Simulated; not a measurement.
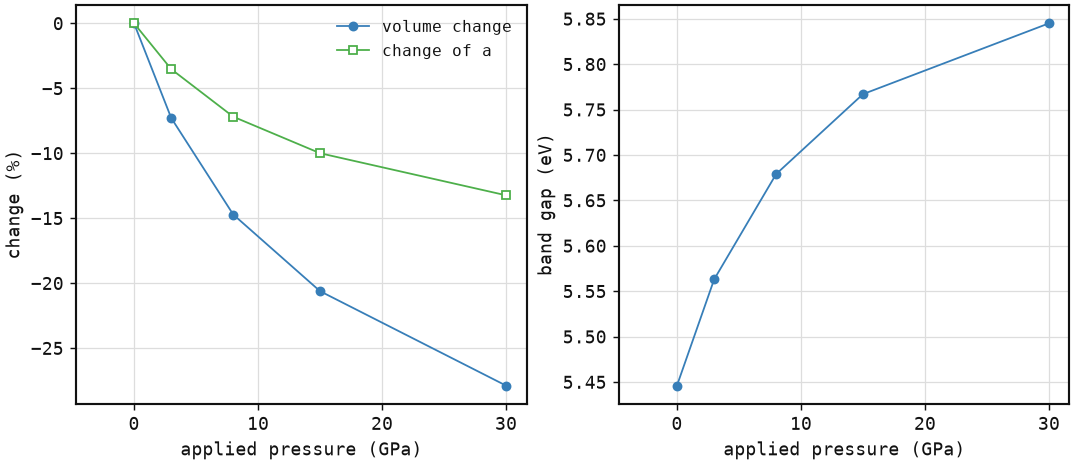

The plot gives the computed volume change, band gap and change of a against applied pressure for SiO₂, space group P6_322 (No. 182).

Cell as given: a = 5.099 Å, b = 5.099 Å, c = 8.629 Å, α = 90.00°, β = 90.00°, γ = 120.00°; 12 atoms.

Method: volume, enthalpy and cell of a crystal along a series of hydrostatic pressures at zero temperature, keeping its symmetry; changes are against the given cell; the k mesh follows the cell and the gap; plane waves with PAW datasets, Γ-centred k mesh. Level: PBE, no spin polarisation.

- wave cutoff: 420 eV
- occupations: Gaussian
- k mesh at zero pressure: 6×6×4
- smearing width at zero pressure: 0.02 eV

The change of b equals the change of a.

The point at applied pressure −3 GPa is left out of the plot. What does the calculation give there?

| applied pressure (GPa) | volume change (%) | band gap (eV) | change of a (%) |
| --- | --- | --- | --- |
| −3 | 9.19 | 5.266 | 4.23 |

Cost: 6 timed runs behind this (inputs of 12 atoms) took 57 s to 1.9 min of wall time each (median 62 s), on 2 threads of Arm Neoverse V2 or Intel Xeon Platinum 8259CL (Skylake/Cascade Lake). For example: PBE cell relaxation, 62 s. The hosts were shared, and the program was a development build.
